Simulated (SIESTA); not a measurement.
# Energy of TiRh3 along an even scaling of the cell

System: TiRh3 (4 atoms in the cell).
Method: Kohn-Sham DFT of a periodic cell, PBEsol, PseudoDojo 0.4 standard, converted to PSML, no spin polarisation (SIESTA 5.4.2).

The 7 runs differ only in the geometry, by an even scaling of the cell at fixed fractional positions. The structure derives from an entry of the Crystallography Open Database.

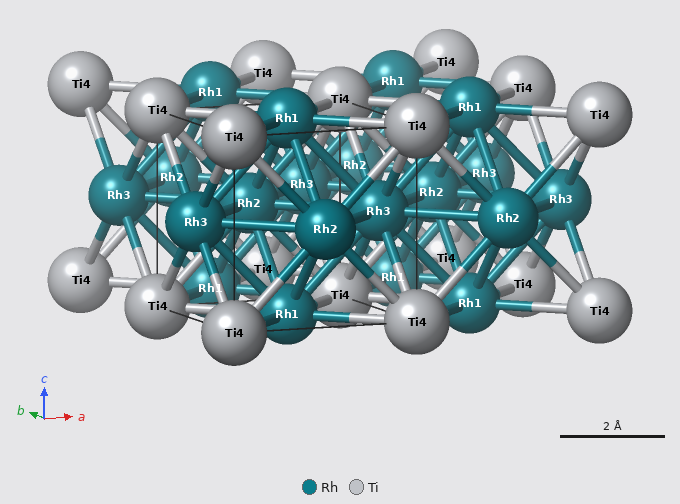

Figure 1. The structure of run 4 (ball-and-stick view of the cell of the calculation, repeated 2 × 2 × 1, seen slightly off an axis; atoms are numbered from 1 in the order of the input). An atom can appear more than once, as a periodic image.

### Input of run 4
```
SystemName                      TiRh3
SystemLabel                     TiRh3
NumberOfSpecies                 2
NumberOfAtoms                   4
%block ChemicalSpeciesLabel
  1  45 Rh
  2  22 Ti
%endblock ChemicalSpeciesLabel

LatticeConstant                 1.0 Ang
%block LatticeVectors
     3.8220000000     0.0000000000     0.0000000000
     0.0000000000     3.8220000000     0.0000000000
     0.0000000000     0.0000000000     3.8220000000
%endblock LatticeVectors
AtomicCoordinatesFormat         Fractional
%block AtomicCoordinatesAndAtomicSpecies
     0.5000000000     0.5000000000     0.0000000000  1  Rh
     0.5000000000     0.0000000000     0.5000000000  1  Rh
     0.0000000000     0.5000000000     0.5000000000  1  Rh
     0.0000000000     0.0000000000     0.0000000000  2  Ti
%endblock AtomicCoordinatesAndAtomicSpecies

%block kgrid.MonkhorstPack
    7   0   0  0.0
    0   7   0  0.0
    0   0   7  0.0
%endblock kgrid.MonkhorstPack
XC.Functional                   GGA
XC.Authors                      PBEsol
PAO.BasisSize                   DZP
PAO.EnergyShift                 0.003 Ry
Mesh.Cutoff                     800 Ry
OccupationFunction              FD
ElectronicTemperature           0.05 eV
MaxSCFIterations                120
SCF.MustConverge                false
SCF.Mixer.Method                Pulay
SCF.Mixer.Weight                0.25
SCF.Mixer.History               8
SCF.DM.Tolerance                5.0e-05
SCF.H.Tolerance                 1.0e-03 eV
WriteForces                     true
Charge.Mulliken                 end
Charge.Hirshfeld                end
Charge.Voronoi                  end
SaveRho                         true
SaveElectrostaticPotential      true
%block PAO.Basis
  Rh 5
  n=4 0 2
    2.902 0.000
  n=5 0 2
    8.361 0.000
  n=4 1 2
    3.313 0.000
  n=5 1 1
    8.361
  n=4 2 2
    5.613 0.000
  Ti 5
  n=3 0 2
    3.151 0.000
  n=4 0 2
    8.703 0.000
  n=3 1 2
    3.568 0.000
  n=4 1 1
    8.703
  n=3 2 2
    6.267 0.000
%endblock PAO.Basis
```

Command:
```bash
siesta TiRh3.fdf > TiRh3.out 2>&1
```

Run 5 has the same physical settings and fractional positions; its lattice vectors (Å) are:
```
   3.847312    0.000000    0.000000
   0.000000    3.847312    0.000000
   0.000000    0.000000    3.847312
```

### Results, with one run withheld

| run | volume per atom (Å³) | free energy per atom, from the lowest run given (meV) | pressure (GPa) |
| --- | --- | --- | --- |
| 1 | 13.120 | 34.83 | 16.23 |
| 2 | 13.399 | 12.84 | 9.37 |
| 3 | 13.678 | 1.48 | 3.59 |
| 4 | 13.958 | 0.00 | −1.67 |
| 5 | 14.237 | ? | ? |
| 6 | 14.516 | 22.12 | −10.59 |
| 7 | 14.795 | 43.61 | −14.23 |

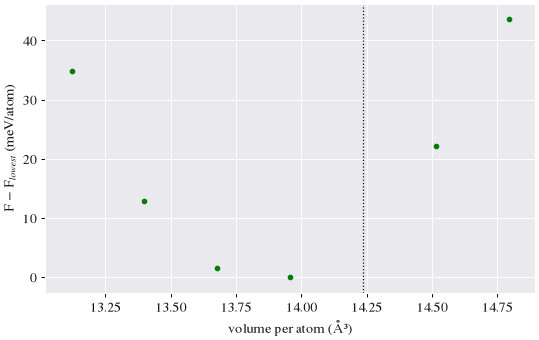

Figure 2. Free energy per atom of the runs given; the dotted line marks run 5.

Estimate the energy of run 5 from the others.

A cubic polynomial in V^(−2/3) (the Birch–Murnaghan form), fitted to the 6 runs given, misses them by at most 0.11 meV per atom. With x = V^(−2/3) − 0.17306 Å⁻², it reads F = −0.42161 − 388 x + 8.2778e+05 x² + 2.1631e+06 x³ (meV per atom). At run 5 it gives 7.22 meV per atom, and the run itself gives 6.98. The slope of the fit gives a pressure −dF/dV of −6.40 GPa there, and the run prints −6.49 GPa. The two needn't agree exactly: the fit is approximate, and the printed stress carries an error of its own. The fit has its minimum at 13.862 Å³ per atom, where V d²F/dV² gives 256 GPa: the bulk modulus at this level, since symmetry fixes the shape and the positions.

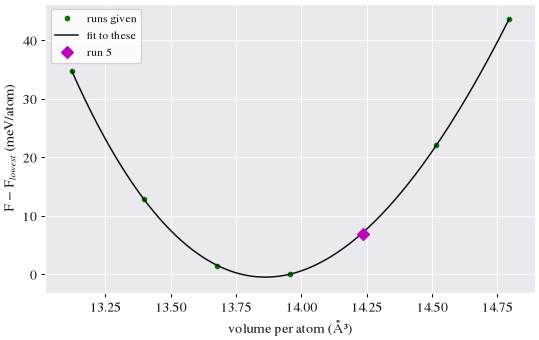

Figure 3. The fit and the withheld run.

### Some lines of the output (run 5)
```
[...]
outcell: Cell volume (Ang**3)        :     56.9472
stepf: Fermi-Dirac step function
siesta: Etot    =    -11164.431492
siesta: FreeEng =    -11164.454688
        iscf     Eharris(eV)        E_KS(eV)     FreeEng(eV)     dDmax    Ef(eV) dHmax(eV)
siesta: E_KS(eV) =           -11183.7436
siesta: E_KS - E_eggbox =    -11183.7436
siesta: Etot    =    -11183.743589
siesta: FreeEng =    -11183.778596
siesta:         Fermi =      -5.963159
siesta: Cell volume =         56.947180 Ang**3
    Orbital volume contribution        =           5.348495 eV
```

Notes: Points of doubt noted for this run: mulliken charges of long orbitals. With a small basis of atomic orbitals these values can differ much from converged plane-wave results.

Time and hardware: 7 timed runs behind this (PBEsol single point; inputs of 4 atoms) needed 2.5 to 3.3 min of wall time each (median 2.9 min), on one thread of Arm Neoverse V2. The hosts were shared with other jobs.
